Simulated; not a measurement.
# Single-point calculation, with input and output: TiCo3 (part 2 of 2)

The same run, continued: TiCo3 (Pm-3m, 4 atoms in the cell); DFT r2SCAN, scalar-relativistic, plane waves, PAW, spin-polarised; cutoff 500 eV, 12×12×12 k-mesh, Gaussian smearing of 0.1 eV, collinear spins. The structure derives from an entry of the Crystallography Open Database.

Geometry of the input (Å; fractional positions):
```
3.6140  0.0000  0.0000
0.0000  3.6140  0.0000
0.0000  0.0000  3.6140
Ti 0.0000  0.0000  0.0000
Co 0.0000  0.5000  0.5000
Co 0.5000  0.0000  0.5000
Co 0.5000  0.5000  0.0000
```

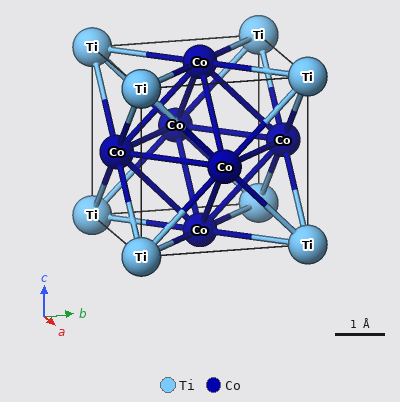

The structure as given in the input (ball-and-stick view of the cell of the calculation, seen slightly off an axis). An atom can appear more than once, as a periodic image.

What the program printed, continued:
```
SCF iter   1: F=—  HF=-17898.096335 eV  |F-HF|=—  |Δ(HF+E_count)|=         —  Δρ=6.46e-2 (↑3.91e-2 ↓6.46e-2)  dr2=3.17e0  dr2_τ=2.78e-2  dr2_m=1.09e-1  M=3.103 μB ∫|m|=4.810 μB  β_m=1.00  ethr=3.10e-3  ⟨swp⟩=5.4  Hψ=21246  notcnv=0
Mixer restart at iter 1: flushing history
preconditioner: auto → Kerker (q_TF=auto, 2.863 Å⁻¹)  [metal: Δε(μ)=0.006 eV  Ē_g=6.141 eV  σ=0.100 eV  W_gap=0.03  n_scr=18 (ndim 8)  ℏωp=30.1 eV  f_vac=0.000  D(μ)=3.93/eV (n_scr^D=32)]
spin=Collinear: Kerker preconditioning applied to the charge; magnetization (m = ρ↑ − ρ↓) channel mixes plain (no charge-response kernel on spin).
SCF iter   2: F=—  HF=-17897.366647 eV  |F-HF|=—  |Δ(HF+E_count)|=   7.30e-1  Δρ=2.46e-2 (↑2.03e-2 ↓2.46e-2)  dr2=8.96e-1  dr2_τ=1.90e-2  dr2_m=2.46e-2  M=2.956 μB ∫|m|=5.050 μB  β_m=1.00  ethr=3.10e-3  ⟨swp⟩=2.6  Hψ=11990  notcnv=0  defer=264  κ⁻¹=1.0e0(r=1)
SCF iter   3: F=—  HF=-17898.234855 eV  |F-HF|=—  |Δ(HF+E_count)|=   8.68e-1  Δρ=1.71e-2 (↑1.67e-2 ↓1.71e-2)  dr2=5.87e-1  dr2_τ=1.57e-3  dr2_m=2.20e-3  M=2.875 μB ∫|m|=5.147 μB  β_m=1.00  ethr=1.42e-3  ⟨swp⟩=2.1  Hψ=8508  notcnv=0  defer=267  κ⁻¹=3.6e-2(r=2)
SCF iter   4: F=—  HF=-17899.406777 eV  |F-HF|=—  |Δ(HF+E_count)|=    1.17e0  Δρ=1.01e-2 (↑1.01e-2 ↓8.20e-3)  dr2=1.96e-1  dr2_τ=4.00e-4  dr2_m=1.26e-3  M=2.853 μB ∫|m|=5.204 μB  β_m=1.00  ethr=9.32e-4  ⟨swp⟩=3.0  Hψ=12271  notcnv=0  defer=272  κ⁻¹=1.6e-2(r=3)
SCF iter   5: F=—  HF=-17899.671761 eV  |F-HF|=—  |Δ(HF+E_count)|=         —  Δρ=5.67e-3 (↑5.67e-3 ↓5.45e-3)  dr2=4.86e-2  dr2_τ=8.00e-4  dr2_m=6.82e-4  M=2.845 μB ∫|m|=5.236 μB  β_m=1.00  ethr=3.10e-4  ⟨swp⟩=2.2  Hψ=11656  notcnv=0  defer=278
Mixer restart at iter 5: flushing history
SCF iter   6: F=—  HF=-17899.673027 eV  |F-HF|=—  |Δ(HF+E_count)|=   1.27e-3  Δρ=4.54e-3 (↑4.54e-3 ↓4.41e-3)  dr2=2.96e-2  dr2_τ=3.51e-4  dr2_m=3.61e-4  M=2.845 μB ∫|m|=5.269 μB  β_m=1.00  ethr=7.71e-5  ⟨swp⟩=2.0  Hψ=8376  notcnv=0  defer=278  κ⁻¹=1.0e0(r=1)
SCF iter   7: F=—  HF=-17899.684143 eV  |F-HF|=—  |Δ(HF+E_count)|=   1.11e-2  Δρ=2.27e-3 (↑2.27e-3 ↓2.19e-3)  dr2=5.50e-3  dr2_τ=4.69e-5  dr2_m=2.24e-5  M=2.845 μB ∫|m|=5.355 μB  β_m=1.00  ethr=4.69e-5  ⟨swp⟩=2.0  Hψ=11756  notcnv=0  defer=278  κ⁻¹=1.0e-2(r=2)
SCF iter   8: F=—  HF=-17899.685439 eV  |F-HF|=—  |Δ(HF+E_count)|=   1.30e-3  Δρ=2.22e-3 (↑1.87e-3 ↓2.22e-3)  dr2=3.91e-3  dr2_τ=7.25e-5  dr2_m=2.03e-5  M=2.845 μB ∫|m|=5.347 μB  β_m=1.00  ethr=8.73e-6  ⟨swp⟩=1.0  Hψ=6944  notcnv=0  defer=278  κ⁻¹=1.5e-3(r=3)
SCF iter   9: F=—  HF=-17899.690212 eV  |F-HF|=—  |Δ(HF+E_count)|=   4.77e-3  Δρ=8.06e-4 (↑6.87e-4 ↓8.06e-4)  dr2=4.37e-4  dr2_τ=8.01e-6  dr2_m=1.40e-5  M=2.846 μB ∫|m|=5.356 μB  β_m=1.00  ethr=6.21e-6  ⟨swp⟩=2.0  Hψ=13307  notcnv=0  defer=278  κ⁻¹=7.1e-4(r=4)
SCF iter  10: F=—  HF=-17899.690397 eV  |F-HF|=—  |Δ(HF+E_count)|=   1.85e-4  Δρ=6.48e-4 (↑6.12e-4 ↓6.48e-4)  dr2=2.57e-4  dr2_τ=3.13e-6  dr2_m=2.91e-6  M=2.847 μB ∫|m|=5.363 μB  β_m=1.00  ethr=6.94e-7  ⟨swp⟩=2.0  Hψ=12194  notcnv=0  defer=278  κ⁻¹=3.8e-4(r=5)
SCF iter  11: F=—  HF=-17899.691017 eV  |F-HF|=—  |Δ(HF+E_count)|=   6.20e-4  Δρ=4.01e-4 (↑2.59e-4 ↓4.01e-4)  dr2=7.06e-5  dr2_τ=9.73e-7  dr2_m=2.74e-6  M=2.847 μB ∫|m|=5.362 μB  β_m=1.00  ethr=4.08e-7  ⟨swp⟩=2.0  Hψ=12212  notcnv=0  defer=278  κ⁻¹=8.5e-5(r=6)
SCF iter  12: F=—  HF=-17899.691152 eV  |F-HF|=—  |Δ(HF+E_count)|=   1.35e-4  Δρ=2.25e-4 (↑1.73e-4 ↓2.25e-4)  dr2=1.75e-5  dr2_τ=3.08e-7  dr2_m=7.87e-7  M=2.847 μB ∫|m|=5.360 μB  β_m=1.00  ethr=1.12e-7  ⟨swp⟩=2.0  Hψ=12204  notcnv=0  defer=278  κ⁻¹=2.8e-5(r=7)
SCF iter  13: F=—  HF=-17899.691239 eV  |F-HF|=—  |Δ(HF+E_count)|=   8.69e-5  Δρ=1.50e-4 (↑9.04e-5 ↓1.50e-4)  dr2=5.85e-6  dr2_τ=1.44e-7  dr2_m=8.39e-7  M=2.847 μB ∫|m|=5.359 μB  β_m=1.00  ethr=2.77e-8  ⟨swp⟩=2.0  Hψ=11129  notcnv=0  defer=278  κ⁻¹=7.0e-6(r=8)
SCF iter  14: F=—  HF=-17899.691273 eV  |F-HF|=—  |Δ(HF+E_count)|=   3.46e-5  Δρ=9.69e-5 (↑9.69e-5 ↓8.42e-5)  dr2=6.54e-6  dr2_τ=4.30e-8  dr2_m=2.31e-7  M=2.847 μB ∫|m|=5.360 μB  β_m=1.00  ethr=9.29e-9  ⟨swp⟩=2.1  Hψ=12051  notcnv=0  defer=278  κ⁻¹=1.9e-6(r=8)
SCF iter  15: F=—  HF=-17899.691281 eV  |F-HF|=—  |Δ(HF+E_count)|=   7.63e-6  Δρ=6.35e-5 (↑4.96e-5 ↓6.35e-5)  dr2=1.36e-6  dr2_τ=2.74e-8  dr2_m=9.13e-8  M=2.847 μB ∫|m|=5.360 μB  β_m=1.00  ethr=9.29e-9  ⟨swp⟩=2.2  Hψ=9464  notcnv=0  defer=278  κ⁻¹=3.1e-5(r=8)
SCF iter  16: F=—  HF=-17899.691291 eV  |F-HF|=—  |Δ(HF+E_count)|=   1.01e-5  Δρ=2.45e-5 (↑1.75e-5 ↓2.45e-5)  dr2=1.99e-7  dr2_τ=4.26e-9  dr2_m=1.03e-8  M=2.847 μB ∫|m|=5.360 μB  β_m=1.00  ethr=2.16e-9  ⟨swp⟩=2.3  Hψ=12317  notcnv=0  defer=278  κ⁻¹=1.1e-5(r=8)
SCF iter  17: F=—  HF=-17899.691291 eV  |F-HF|=—  |Δ(HF+E_count)|=   3.99e-7  Δρ=1.94e-5 (↑1.37e-5 ↓1.94e-5)  dr2=1.57e-7  dr2_τ=3.26e-9  dr2_m=5.26e-9  M=2.847 μB ∫|m|=5.360 μB  β_m=1.00  ethr=3.16e-10  ⟨swp⟩=2.1  Hψ=10692  notcnv=0  defer=278  κ⁻¹=1.2e-5(r=8)
SCF iter  18: F=—  HF=-17899.691292 eV  |F-HF|=—  |Δ(HF+E_count)|=   8.87e-7  Δρ=8.20e-6 (↑6.28e-6 ↓8.20e-6)  dr2=2.62e-8  dr2_τ=9.20e-10  dr2_m=3.69e-9  M=2.847 μB ∫|m|=5.360 μB  β_m=1.00  ethr=2.49e-10  ⟨swp⟩=2.2  Hψ=12273  notcnv=0  defer=278  κ⁻¹=6.4e-6(r=8)
SCF iter  19: F=—  HF=-17899.691292 eV  |F-HF|=—  |Δ(HF+E_count)|=   9.31e-8  Δρ=4.69e-6 (↑3.76e-6 ↓4.69e-6)  dr2=1.94e-8  dr2_τ=6.66e-10  dr2_m=1.12e-9  M=2.847 μB ∫|m|=5.360 μB  β_m=1.00  ethr=4.15e-11  ⟨swp⟩=2.4  Hψ=12405  notcnv=0  defer=278  κ⁻¹=2.8e-5(r=8)
SCF iter  20: F=-17899.691292 eV  HF=-17899.691292 eV  |F-HF|=2.60e-8  |Δ(HF+E_count)|=   4.57e-8  Δρ=4.44e-6 (↑3.27e-6 ↓4.44e-6)  dr2=3.18e-8  dr2_τ=2.17e-10  dr2_m=2.71e-10  M=2.847 μB ∫|m|=5.360 μB  ethr=3.08e-11  ⟨swp⟩=11.0  Hψ=42771  notcnv=0
SCF 1 converged in 20 iterations: F = -17899.691292 eV  dr2 = 3.18e-8
  greatest PAW one-centre occupation: 1.003 electrons in one spin orbital (limit 2), on the Co atom at site 2 (counted from 0), in its partial waves of l = 1
this state was not tested for a lower state beside it, because the mixer in use, unlike msr1, does not test its closes by its own steps (another_mixer; see scf.mixing.algorithm and scf.lower_state_search)
SCF converged after 20 iterations
Magnetization: 2.8472 μB (32.9236 up, 30.0764 down)
Absolute magnetization: 5.3627 μB (∫|ρ↑−ρ↓|, with the PAW one-centre terms)
Spin contamination: 0.5086 ħ² per cell (⟨S²⟩ above its minimum at these occupations)
Per-site moments (μB) at R_I (Å): [(-0.6761020399092224, 1.0541371117233753), (1.3499260209263446, 1.0541371117233753), (1.3499260209263446, 1.0541371117233753), (1.3499260209263468, 1.0541371117233753)]
Free energy (F): -17899.691292 eV
Harris-Foulkes:  -17899.691292 eV  (|F-HF|=2.60e-8)
Internal energy: -17899.674400 eV  (E = F + TS)
E sigma→0 (E₀):  -17899.682846 eV
Entropy (-TS):   -0.016893 eV (-4.223 meV/atom)
Fermi energy:    17.949886 eV
--- Per-component energies (eV) ---
  E_band       = -961.303469
  E_kinetic    = 1641.717734
  E_local      = -9640.307474  (includes V_loc(G=0)·N_el)
  E_nonlocal   = 1374.022338
  E_hartree    = 4070.238865
  E_xc         = -567.697197
  E_vxc        = -825.707865  (∫ρ·V_xc dr)
  E_paw        = -5629.096266  (= ΣΔE_a)
  E_vpaw       = -1705.172029  (= ΣTr[D̂ρ^β])
  E_aug_tail   = 0.000199  (compensation charges beyond the density's cutoff)
  E_vtau       = 53.674760  (kinetic-family band-sum trace: ∫τ·v_τ [+ j·A + Jᵃ·Aᵃ] dr)
  E_ewald      = -9147.413523
  E_core_change = -1.139076  (= ΣΔE_core)
  E_smearing   = -0.016893  (= −TS)
  E_closure    = -0.000000  (closes the sum)
  Σ components = -17899.691292   (vs F -17899.691292, Δ=0.00e0)
--- Forces (eV/Å), atoms counted from 1 ---
  atom   1  Ti    -0.00000000    -0.00000000    -0.00000000
  atom   2  Co     0.00000000    -0.00000000     0.00000000
  atom   3  Co     0.00000000    -0.00000000     0.00000000
  atom   4  Co     0.00000000    -0.00000000     0.00000000
  max |Σ_I F_I| component: 4.21e-28 eV/Å
--- Stress (GPa, compression-positive) ---
       -4.272522       0.000000      -0.000000
        0.000000      -4.272522       0.000000
        0.000000       0.000000      -4.272522
  P = ⅓ Tr σ = -4.2725 GPa (-42.725 kbar)
--- Band table (eV; the first three rows and the last of 168) ---
  k-point 0 ↑: bands = ["-81.8348", "-81.7979", "-81.7979", "-43.7322", "-43.7322", "-43.7322", "-43.5854", "-43.5854", "-43.5854", "-43.5559", "-43.5559", "-43.5559", "-40.8622", "-16.0628", "-16.0628", "-16.0628", "9.2836", "12.6594", "12.6594", "12.7950", "13.4836", "13.4836", "13.4836", "15.5186", "15.5186", "15.5186", "16.0811", "16.0811", "16.5213", "17.1322", "17.1322", "17.1322", "19.7815", "19.7815", "20.7633", "20.7633", "20.7633", "21.1894", "21.1894", "21.1894", "28.7596"]
  k-point 1 ↑: bands = ["-81.8343", "-81.7984", "-81.7979", "-43.7308", "-43.7308", "-43.7299", "-43.5859", "-43.5859", "-43.5856", "-43.5589", "-43.5569", "-43.5569", "-40.8615", "-16.0668", "-16.0629", "-16.0629", "9.3779", "12.6926", "12.7152", "12.8315", "13.5120", "13.5197", "13.5197", "15.4868", "15.5382", "15.5382", "16.0480", "16.0852", "16.4897", "17.0089", "17.0089", "17.1323", "19.4483", "19.7462", "20.3761", "20.3761", "20.7188", "21.1821", "21.7072", "21.7072", "28.7703"]
  k-point 2 ↑: bands = ["-81.8326", "-81.8001", "-81.7979", "-43.7268", "-43.7268", "-43.7231", "-43.5873", "-43.5873", "-43.5859", "-43.5677", "-43.5594", "-43.5594", "-40.8594", "-16.0777", "-16.0633", "-16.0633", "9.6566", "12.7730", "12.8763", "12.9410", "13.5949", "13.6277", "13.6277", "15.3945", "15.5907", "15.5907", "15.9524", "16.0942", "16.3967", "16.6879", "16.6879", "17.1326", "18.5853", "19.6479", "19.9236", "19.9236", "20.6492", "21.1622", "22.5229", "22.5229", "28.6678"]
  k-point 83 ↓: bands = ["-79.6365", "-79.6365", "-79.6365", "-41.6835", "-41.5971", "-41.5884", "-41.5884", "-41.5884", "-41.4271", "-41.4271", "-41.4271", "-41.3638", "-41.3638", "-16.9444", "-16.9444", "-16.9444", "13.1656", "13.1656", "13.1656", "13.9103", "16.7293", "16.7293", "16.8521", "16.8521", "16.8521", "17.0229", "17.0921", "17.0921", "17.0921", "17.6394", "17.6394", "17.6394", "19.0584", "19.0584", "19.0584", "20.0834", "20.0834", "20.0834", "20.5613", "20.5613", "25.8709"]
--- Löwdin populations: 4 sites ---
  site symbol       q [e]    m [muB]
     0     Ti     11.8782    -0.9473
     1     Co     16.7652     1.3562
     2     Co     16.7652     1.3562
     3     Co     16.7652     1.3562
  spilling = 0.013114 (of n_electrons = 63.000000)
```

Key numbers:

| quantity | value |
| --- | --- |
| outcome | converged |
| space group (tolerance 0.01 Å) | Pm-3m (221) |
| electrons treated | 63 |
| free energy | −17899.6913 eV |
| Fermi energy | 17.950 eV |
| gap on the k-point mesh | none (metallic) |
| net moment of the cell | 2.85 μB |
| integrated absolute moment | 5.36 μB |
| pressure | −4.27 GPa |
| largest force (length of the vector) | under 0.001 eV/Å |
| hardware | 1 thread of Oxide Virtual Turin-like (Zen 5), 32 GiB of memory available, shared host |
| wall time | 88 s |
| peak memory | 0.75 GiB |

The electronic state found may not be the lowest one. The program warns: no lower state was ruled out.
